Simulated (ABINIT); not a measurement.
Input of the run:

```
ndtset 2

pp_dirpath "./"
pseudos "Sn.GGA_PBE-JTH.xml, O.GGA_PBE-JTH.xml"

acell 3*1.0
rprim
     9.0480162436     0.0000000000     0.0000000000
     0.0000000000     9.1965071430     0.0000000000
     0.0000000000     0.0000000000     6.1244096178
ntypat 2
znucl 50 8
natom 6
typat 1 1 2 2 2 2
xred
     0.0000000000     0.0000000000     0.0000000000
     0.5000000000     0.5000000000     0.5000000000
     0.7081450000     0.6789580000     0.0000000000
     0.2081450000     0.8210420000     0.5000000000
     0.7918550000     0.1789580000     0.5000000000
     0.2918550000     0.3210420000     0.0000000000
chkprim 0
chksymtnons 0
tolsym 1.0e-6

ecut 761.918815 eV
pawecutdg 50.0

ixc -497498
usekden 1
pawxcdev 0

occopt 3
tsmear 0.00183747

nstep 100

iomode 3
prtwf 0
prteig 0
prtebands 0
enunit 1
prtden1 1
prtkden1 1

kptopt1 1
ngkpt1 3 3 4
nshiftk1 1
shiftk1 0.0 0.0 0.0
nband1 32
tolvrs1 1.0e-7

iscf2 -2
getden2 1
getkden2 1
nband2 38
nbdbuf2 4
tolwfr2 1.0e-11
kptopt2 -9
ndivsm2 6
prteig2 1
kptbounds2
     0.0000000000     0.0000000000     0.0000000000
     0.0000000000     0.0000000000     0.5000000000
     0.5000000000     0.0000000000     0.5000000000
     0.5000000000     0.0000000000     0.0000000000
     0.0000000000     0.0000000000     0.0000000000
     0.0000000000     0.5000000000     0.0000000000
     0.0000000000     0.5000000000     0.5000000000
     0.5000000000     0.5000000000     0.5000000000
     0.5000000000     0.5000000000     0.0000000000
     0.0000000000     0.5000000000     0.0000000000
```

System: SnO2, space group Pnnm (No. 58), 6 atoms in the cell.

Computed with ABINIT 10.8.3 (patched build): r2SCAN, JTH PAW PBE v2.0, no spin polarisation, no spin-orbit coupling, 3×3×4 k mesh, 762 eV cutoff, Fermi-Dirac smearing of 0.05 eV.

Predict the main features of the band structure. The path is Γ–X–S–Y–Γ–Z–U–R–T–Z.

The material is gapped. The gap along this path is 1.39 eV and direct: both edges lie at Γ. The top valence level at Γ is a single band, not degenerate (spin aside).

The k mesh is coarse (spacing up to 0.48 Å⁻¹), so the values aren't converged. The PAW data sets were made with another functional. LDA, GGA and most meta-GGA functionals understate gaps. The cell is at −9 GPa in this functional. The usual form of SnO2 is rutile. In reduced coordinates of the cell that was run, X is (0, 0, 0.5), S is (0.5, 0, 0.5), Y is (0.5, 0, 0), Z is (0, 0.5, 0), U is (0, 0.5, 0.5), R is (0.5, 0.5, 0.5) and T is (0.5, 0.5, 0).

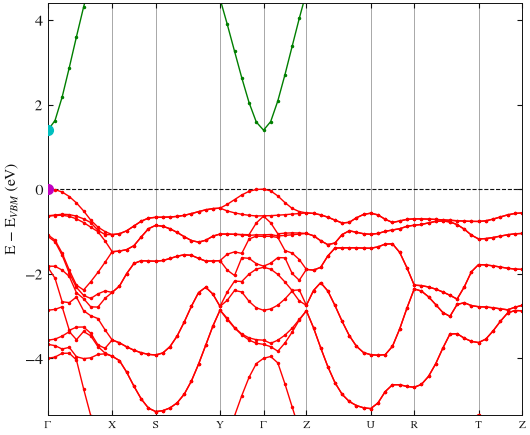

Band structure. Energies are counted from the top of the valence band. The path runs straight from each named point to the next.

Run time: the r2SCAN band structure behind this (6 atoms in its input) took 9.8 min of wall time on one thread of Arm Neoverse V2. Command: `abinit run.abi > log 2>&1`. The host was shared, so the time is rough.
